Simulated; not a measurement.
Zr₈O₁₅: geometry relaxation (part 3 of 3)

The same run, continued: Zr₈O₁₅ (defect cell, 23 atoms in the cell); DFT PBE, scalar-relativistic, plane waves, PAW, spin-polarised; cutoff 420 eV, 2×2×2 k-mesh, Gaussian smearing of 0.02 eV, collinear spins. The structure derives from a Materials Project entry. It belongs to a series of runs on one base structure; here: V_O, charge +0, atoms relaxed at the host's cell.

Geometry of the input (Å; fractional positions):
```
-4.2974  0.0000  -5.2918
5.1896  5.2421  -0.0120
5.1896  -5.2421  -0.0120
Zr 0.2127  0.4451  0.4958
Zr 0.2100  0.9452  0.9890
Zr 0.7100  0.4890  0.9452
Zr 0.7100  0.9890  0.4452
Zr 0.2944  0.0140  0.5558
Zr 0.2900  0.5110  0.0548
Zr 0.7900  0.0548  0.0110
Zr 0.7930  0.5605  0.5019
O  0.1500  0.1943  0.0207
O  0.6500  0.0207  0.6943
O  0.6500  0.5207  0.1943
O  0.9755  0.3907  0.1339
O  0.9755  0.8907  0.6339
O  0.5245  0.3661  0.6093
O  0.5245  0.8661  0.1093
O  0.4755  0.1339  0.8907
O  0.4755  0.6339  0.3907
O  0.0245  0.1093  0.3661
O  0.0245  0.6093  0.8661
O  0.3500  0.4793  0.8057
O  0.3500  0.9793  0.3057
O  0.8500  0.8057  0.9793
O  0.8500  0.3057  0.4793
```

## Output, continued
```
  k-point 3 ↓: bands = ["-37.8031", "-37.7553", "-37.7346", "-37.7192", "-37.6900", "-37.5863", "-37.4709", "-37.2974", "-16.2863", "-16.2414", "-16.2273", "-16.1982", "-16.1623", "-16.1355", "-16.0153", "-15.9169", "-15.8839", "-15.8528", "-15.8226", "-15.7870", "-15.7387", "-15.7235", "-15.7043", "-15.6769", "-15.6552", "-15.6389", "-15.6148", "-15.5756", "-15.5211", "-15.4703", "-15.3868", "-15.2453", "-7.3975", "-6.9153", "-6.8415", "-6.6530", "-6.6149", "-6.5373", "-6.5137", "-6.4130", "-6.0046", "-5.9811", "-5.9445", "-5.8928", "-5.8351", "-5.7773", "-5.7472", "5.1059", "5.2029", "5.4333", "5.5467", "5.6123", "5.7521", "5.9240", "5.9728", "6.0377", "6.1027", "6.1457", "6.2962", "6.5171", "6.5453", "6.7081", "6.7656", "6.9480", "7.0085", "7.0731", "7.2606", "7.3525", "7.4162", "7.5808", "7.6017", "7.6881", "7.7935", "7.8531", "7.9890", "8.0519", "8.2220", "8.2733", "8.3104", "8.4543", "8.4860", "8.5517", "8.6564", "8.7854", "8.8210", "8.8547", "8.9903", "9.0696", "9.1716", "9.2437", "9.2791", "9.6084", "12.5129", "13.7618", "13.8303", "13.9845", "14.0762", "14.2544", "14.3381", "14.5241", "14.5757", "14.7049", "14.8629", "15.0131", "15.0856", "15.1413", "15.2746", "15.3684", "15.4748", "15.6784", "15.7479", "15.8434", "15.9099", "16.0840", "16.2124", "16.2919", "16.3993", "16.5035"]
--- Relaxed structure (5 steps of the walk, 5 accepted, 0 SCFs on fresh bases) ---
  F+E_penalty+E_count = -42021.23118516 eV   max|allowed force component| = 2.548e-2 eV/Å
  atoms:
    - { symbol: Zr, position: [0.21094967465207487, 0.4456169611156353, 0.4895871794854677] }
    - { symbol: Zr, position: [0.2114573057556428, 0.9451189524478021, 0.989101142363711] }
    - { symbol: Zr, position: [0.7122801527739436, 0.49169098807380945, 0.9465663026293742] }
    - { symbol: Zr, position: [0.7107876522150061, 0.9887536661653055, 0.4439964135144326] }
    - { symbol: Zr, position: [0.28805741520235684, 0.009393098088745902, 0.554788354851937] }
    - { symbol: Zr, position: [0.29030193949017075, 0.5122295434703406, 0.05610897352719653] }
    - { symbol: Zr, position: [0.7890408055640429, 0.05426729109725409, 0.009395841156333351] }
    - { symbol: Zr, position: [0.7879374529977008, 0.5518653046203847, 0.5106535414212934] }
    - { symbol: O, position: [0.14715084265328027, 0.1940376852124487, 0.013045390636728889] }
    - { symbol: O, position: [0.6395469204809462, 0.009203432733968564, 0.6899418135463142] }
    - { symbol: O, position: [0.6526382279998585, 0.5232201121561325, 0.19698167959134696] }
    - { symbol: O, position: [0.9749014054348932, 0.389019822725489, 0.13373178299493577] }
    - { symbol: O, position: [0.9796800060332553, 0.8852591688071012, 0.6259642691033651] }
    - { symbol: O, position: [0.5278722048137157, 0.3668149751914571, 0.6141891578930476] }
    - { symbol: O, position: [0.5272242096613465, 0.8687213547630735, 0.11206544120940887] }
    - { symbol: O, position: [0.47509620546242376, 0.13329266694310915, 0.8901775774505818] }
    - { symbol: O, position: [0.4714595025940564, 0.6377268027222315, 0.390800858538765] }
    - { symbol: O, position: [0.025812696366704007, 0.11115854845943043, 0.36684741368243934] }
    - { symbol: O, position: [0.027246825472245013, 0.6110886382593063, 0.8703199893812342] }
    - { symbol: O, position: [0.35454860970703617, 0.4901693911111794, 0.8067208662577384] }
    - { symbol: O, position: [0.3477925914565048, 0.9774490443072419, 0.3058248976504978] }
    - { symbol: O, position: [0.8530638195445442, 0.8081744358094726, 0.9801279800099579] }
    - { symbol: O, position: [0.8552253569682526, 0.31003576751908024, 0.4810580443038914] }
--- Löwdin populations: 23 sites ---
  site symbol       q [e]    m [muB]
     0     Zr     10.7640     0.0000
     1     Zr     10.5579    -0.0000
     2     Zr     10.5667     0.0000
     3     Zr     10.5530     0.0000
     4     Zr     10.7471    -0.0000
     5     Zr     10.5515     0.0000
     6     Zr     10.5560    -0.0000
     7     Zr     10.7749     0.0000
     8      O      6.6546     0.0000
     9      O      6.6457    -0.0000
    10      O      6.6449    -0.0000
    11      O      6.6998    -0.0000
    12      O      6.6853     0.0000
    13      O      6.7088     0.0000
    14      O      6.6915    -0.0000
    15      O      6.7003     0.0000
    16      O      6.7018     0.0000
    17      O      6.6940     0.0000
    18      O      6.6922    -0.0000
    19      O      6.6464     0.0000
    20      O      6.6453     0.0000
    21      O      6.6431     0.0000
    22      O      6.6375    -0.0000
  spilling = 0.004505 (of n_electrons = 186.000000)
```

## Trajectory as extended XYZ (Å, eV, eV/Å), 5 frames, from step=1 to step=5
```
23
Lattice="-4.2974 0.0000 -5.2918 5.1896 5.2421 -0.0120 5.1896 -5.2421 -0.0120" Properties=species:S:1:pos:R:3:forces:R:3 step=1 energy=-42021.05599
Zr    3.9686   -0.2656   -1.1369   -0.7712   0.4583   0.2287
Zr    9.1354   -0.2296   -1.1346   -0.3340  -0.0719   0.1159
Zr    4.3919   -2.3915   -3.7745   -0.5621   0.2859  -0.4422
Zr    4.3919    2.8506   -3.7745   -0.2243   0.1738  -0.0482
Zr    1.6917   -2.8404   -1.5646    0.2492   0.1291   0.2029
Zr    1.6898    2.3915   -1.5412    0.5338  -0.0141   0.4385
Zr   -3.0537    0.2296   -4.1811    0.1737  -0.1443  -0.0590
Zr    2.1058    0.3076   -4.2088    0.5614  -1.4293   0.2679
O     0.4711    0.9103   -0.7963   -0.0670   0.0574  -0.0382
O     0.9171   -3.5313   -3.4482   -0.0908  -0.0285   0.3244
O     0.9171    1.7108   -3.4482   -0.2629   0.3281  -0.0468
O    -1.4701    1.3459   -5.1686    0.0134  -0.0279   0.0053
O     3.7195    1.3459   -5.1805   -0.5350   0.2003  -0.3625
O     2.8083   -1.2751   -2.7871    0.0855  -0.0582  -0.1753
O     2.8083    3.9670   -2.7871    0.0426  -0.0488  -0.0565
O     3.2734   -3.9670   -2.5287   -0.0104  -0.0050   0.0130
O     3.2734    1.2751   -2.5287    0.2907   0.1724   0.1843
O     2.3622   -1.3459   -0.1352    0.0606  -0.1052  -0.0765
O     7.5518   -1.3459   -0.1472    0.0748  -0.1061  -0.1634
O     5.1646   -1.7108   -1.8675    0.2533   0.0014  -0.0104
O     5.1646    3.5313   -1.8675    0.1564  -0.3191   0.0936
O     5.6106   -0.9103   -4.5194    0.0794   0.0373   0.0331
O     0.4211   -0.9103   -4.5074    0.2829   0.5146  -0.4287
23
Lattice="-4.2974 0.0000 -5.2918 5.1896 5.2421 -0.0120 5.1896 -5.2421 -0.0120" Properties=species:S:1:pos:R:3:forces:R:3 step=2 energy=-42021.17247
Zr    3.9298   -0.2443   -1.1442    0.3506   0.2361   0.2855
Zr    9.1169   -0.2306   -1.1313    0.0278   0.0765  -0.1430
Zr    4.3953   -2.3885   -3.7940    0.3181  -0.1501   0.1820
Zr    4.3939    2.8757   -3.7971   -0.1410  -0.0882   0.1806
Zr    1.6897   -2.8387   -1.5509   -0.0584  -0.4149   0.3207
Zr    1.7084    2.3882   -1.5356   -0.1847   0.0887  -0.1991
Zr   -3.0551    0.2345   -4.1805   -0.1107  -0.0329   0.1599
Zr    2.1504    0.2300   -4.1512   -0.2837  -0.0179  -0.5423
O     0.4542    0.9234   -0.7965    0.0207   0.0467   0.0132
O     0.8879   -3.5528   -3.4080    0.0229   0.0214  -0.1105
O     0.9395    1.7041   -3.4672   -0.1263   0.1372   0.0830
O    -1.4727    1.3439   -5.1646   -0.0341  -0.0890  -0.1049
O     3.6577    1.3620   -5.1947   -0.0805   0.0140  -0.0833
O     2.8287   -1.3220   -2.7742   -0.1991   0.3613  -0.3107
O     2.8092    3.9662   -2.7967    0.1057   0.0673  -0.0443
O     3.2700   -3.9607   -2.5275    0.0543  -0.1450  -0.0386
O     3.3192    1.3152   -2.5193   -0.0235  -0.3426   0.1841
O     2.3500   -1.3409   -0.1417    0.0960   0.1001   0.0089
O     7.5620   -1.3649   -0.1583    0.0384   0.0709   0.1653
O     5.1892   -1.6727   -1.8791    0.1787  -0.1164  -0.0637
O     5.1440    3.4996   -1.8479    0.0398   0.1301  -0.0321
O     5.6150   -0.9032   -4.5230   -0.1004   0.0323  -0.0611
O     0.4309   -0.8815   -4.5504    0.0894   0.0148   0.1507
23
Lattice="-4.2974 0.0000 -5.2918 5.1896 5.2421 -0.0120 5.1896 -5.2421 -0.0120" Properties=species:S:1:pos:R:3:forces:R:3 step=3 energy=-42021.21847
Zr    3.9469   -0.2418   -1.1314    0.0276   0.1286   0.0631
Zr    9.1202   -0.2275   -1.1358    0.0950   0.0017  -0.0613
Zr    4.3946   -2.3866   -3.7902    0.1109  -0.0305   0.1131
Zr    4.3863    2.8647   -3.7858   -0.0496  -0.0413   0.1244
Zr    1.6924   -2.8460   -1.5448   -0.0225  -0.1359   0.1454
Zr    1.7108    2.3899   -1.5395   -0.1219  -0.0406  -0.0738
Zr   -3.0585    0.2320   -4.1779   -0.0586   0.0147   0.0062
Zr    2.1340    0.2354   -4.1781   -0.0700  -0.1913  -0.0774
O     0.4565    0.9278   -0.7958   -0.0318   0.0241   0.0218
O     0.8892   -3.5527   -3.4071    0.0016  -0.0105  -0.0546
O     0.9330    1.7098   -3.4684   -0.0421   0.1048   0.0376
O    -1.4747    1.3417   -5.1655   -0.0013  -0.0259  -0.0424
O     3.6540    1.3604   -5.2001   -0.0797   0.0366  -0.0774
O     2.8196   -1.2991   -2.7866   -0.0367   0.0587  -0.1813
O     2.8132    3.9690   -2.7959    0.0810  -0.0380  -0.0187
O     3.2720   -3.9663   -2.5312    0.0130  -0.0334   0.0090
O     3.3110    1.2894   -2.5148    0.0176   0.0194   0.0546
O     2.3608   -1.3399   -0.1385    0.0333   0.0072   0.0078
O     7.5661   -1.3618   -0.1567    0.0001   0.0322   0.0394
O     5.1993   -1.6723   -1.8802    0.0597  -0.0533  -0.0432
O     5.1535    3.5052   -1.8478   -0.0336   0.0659  -0.0120
O     5.6079   -0.8992   -4.5249   -0.0015   0.0473  -0.0309
O     0.4261   -0.8904   -4.5367    0.1094   0.0597   0.0505
23
Lattice="-4.2974 0.0000 -5.2918 5.1896 5.2421 -0.0120 5.1896 -5.2421 -0.0120" Properties=species:S:1:pos:R:3:forces:R:3 step=4 energy=-42021.23007
Zr    3.9487   -0.2294   -1.1251   -0.0167  -0.0278  -0.0243
Zr    9.1274   -0.2287   -1.1422    0.0069  -0.0434   0.0246
Zr    4.4007   -2.3832   -3.7862    0.0337  -0.0143   0.0001
Zr    4.3792    2.8578   -3.7767    0.0252  -0.0278  -0.0276
Zr    1.6878   -2.8625   -1.5305    0.0016   0.0339  -0.0209
Zr    1.7027    2.3891   -1.5457   -0.0096   0.0152   0.0305
Zr   -3.0587    0.2350   -4.1795   -0.0254   0.0015   0.0151
Zr    2.1286    0.2143   -4.1810    0.0191   0.0278  -0.0056
O     0.4456    0.9433   -0.7877    0.0110  -0.0071   0.0064
O     0.8873   -3.5563   -3.4053    0.0015  -0.0135   0.0256
O     0.9355    1.7117   -3.4636    0.0052   0.0039  -0.0122
O    -1.4722    1.3390   -5.1666   -0.0266  -0.0131  -0.0080
O     3.6360    1.3625   -5.2011   -0.0327  -0.0438  -0.0178
O     2.8225   -1.2971   -2.8062   -0.0167   0.0064   0.0282
O     2.8233    3.9655   -2.8036   -0.0301   0.0232   0.0322
O     3.2698   -3.9703   -2.5283   -0.0092   0.0131   0.0193
O     3.3169    1.2942   -2.5050   -0.0221  -0.0031  -0.0230
O     2.3659   -1.3414   -0.1405    0.0181   0.0139  -0.0229
O     7.5692   -1.3612   -0.1597    0.0072   0.0251  -0.0348
O     5.2011   -1.6675   -1.8865    0.0251   0.0122   0.0008
O     5.1589    3.5140   -1.8500    0.0273   0.0059   0.0093
O     5.6096   -0.8945   -4.5296    0.0084   0.0032  -0.0105
O     0.4285   -0.8924   -4.5331   -0.0009   0.0087   0.0157
23
Lattice="-4.2974 0.0000 -5.2918 5.1896 5.2421 -0.0120 5.1896 -5.2421 -0.0120" Properties=species:S:1:pos:R:3:forces:R:3 step=5 energy=-42021.23118
Zr    3.9468   -0.2305   -1.1275    0.0125   0.0108   0.0037
Zr    9.1290   -0.2306   -1.1422    0.0086  -0.0134  -0.0019
Zr    4.4029   -2.3845   -3.7865    0.0094  -0.0057  -0.0051
Zr    4.3808    2.8557   -3.7785    0.0011   0.0086   0.0098
Zr    1.6899   -2.8590   -1.5311   -0.0076  -0.0154   0.0102
Zr    1.7019    2.3910   -1.5430   -0.0089  -0.0083  -0.0022
Zr   -3.0605    0.2352   -4.1762    0.0013  -0.0021  -0.0006
Zr    2.1279    0.2160   -4.1823   -0.0114   0.0076   0.0069
O     0.4423    0.9488   -0.7812    0.0004   0.0073  -0.0021
O     0.8798   -3.5685   -3.3927   -0.0066   0.0043  -0.0255
O     0.9329    1.7102   -3.4622    0.0012  -0.0010   0.0073
O    -1.4767    1.3382   -5.1652   -0.0033   0.0009  -0.0056
O     3.6325    1.3592   -5.2023    0.0023   0.0045  -0.0023
O     2.8225   -1.2968   -2.8051   -0.0035  -0.0064  -0.0067
O     2.8241    3.9665   -2.8017   -0.0064   0.0012  -0.0048
O     3.2697   -3.9677   -2.5264    0.0019   0.0033   0.0041
O     3.3115    1.2944   -2.5072   -0.0037   0.0068   0.0079
O     2.3697   -1.3403   -0.1423   -0.0075  -0.0051   0.0049
O     7.5708   -1.3589   -0.1619    0.0008   0.0028  -0.0046
O     5.2066   -1.6594   -1.8917    0.0103  -0.0077   0.0061
O     5.1650    3.5207   -1.8558    0.0017   0.0034  -0.0014
O     5.6145   -0.9014   -4.5356    0.0018   0.0062  -0.0017
O     0.4302   -0.8965   -4.5351    0.0055  -0.0026   0.0037
```

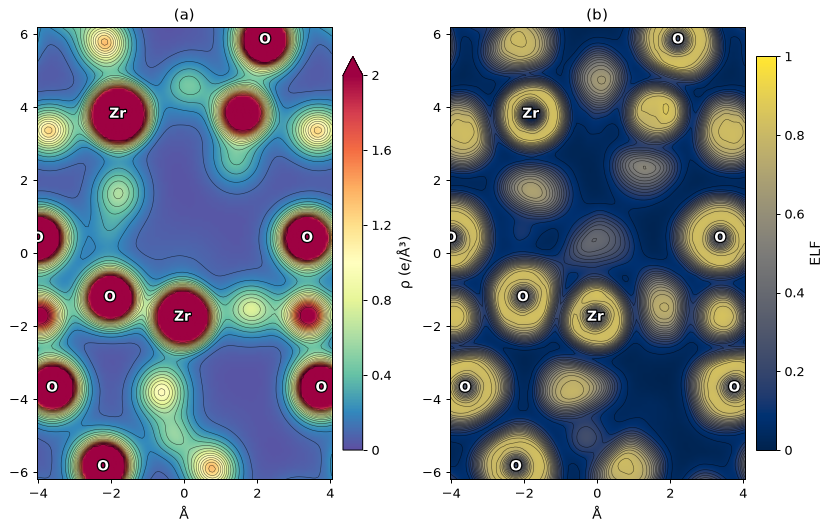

(a) valence pseudo-density; (b) ELF on the (101) plane of the calculation cell. Atoms in the plane: Zr and O. Zr–O (2.06 Å): the density is about 0.75 e/Å³ at the midpoint; the ELF peaks at about 0.85 in the valence shell of O, 0.6 Å from its nucleus, and drops to about 0.25 between the two atoms. Away from the nuclei the density in this plane falls to 0.02 e/Å³ at its lowest. The strong features right at Zr lie inside the PAW spheres (semicore, d or f shells) and say nothing about bonding. In a PAW calculation such maps are meaningful between the atoms, not at the nuclei.

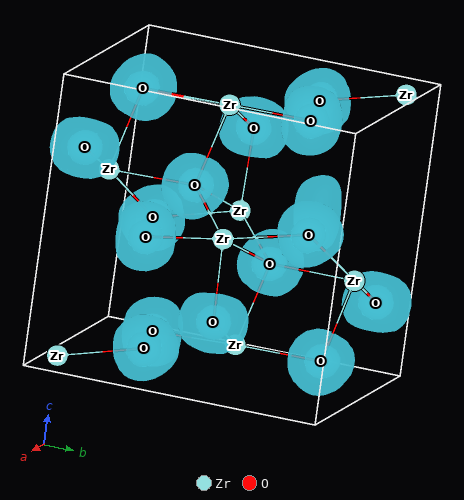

Isosurface of the electron localisation function at 0.75 (cyan), seen slightly off an axis. Only the valence region is drawn (cores and ρ < 0.01 e/Å³ removed). Sticks mark near contacts. The outline is the calculation cell. Values along some short contacts: Zr–O (2.04 Å): the ELF peaks at about 0.85 in the valence shell of O, 0.6 Å from its nucleus, and drops to about 0.25 between the two atoms. Zr–O (2.08 Å): the ELF peaks at about 0.85 in the valence shell of O, 0.6 Å from its nucleus, and drops to about 0.20 between the two atoms.

## Summary

```json
{"quantity": "outcome", "value": "converged"}
{"quantity": "electrons treated", "value": "186"}
{"quantity": "free energy", "value": "−42021.2312 eV"}
{"quantity": "Fermi energy", "value": "13.143 eV"}
{"quantity": "gap on the k-point mesh", "value": "0.78 eV"}
{"quantity": "net moment of the cell", "value": "0.00 μB"}
{"quantity": "integrated absolute moment", "value": "0.00 μB"}
{"quantity": "final volume", "value": "288.46 Å³"}
{"quantity": "largest force (length of the vector) at the end", "value": "0.027 eV/Å"}
{"quantity": "hardware", "value": "8 threads of Arm Neoverse V1, 24 GiB of memory available, shared host"}
{"quantity": "wall time", "value": "45 s (CPU time 5.8 min)"}
{"quantity": "peak memory", "value": "1.5 GiB"}
```

The program warns: starting moments were lost or changed.
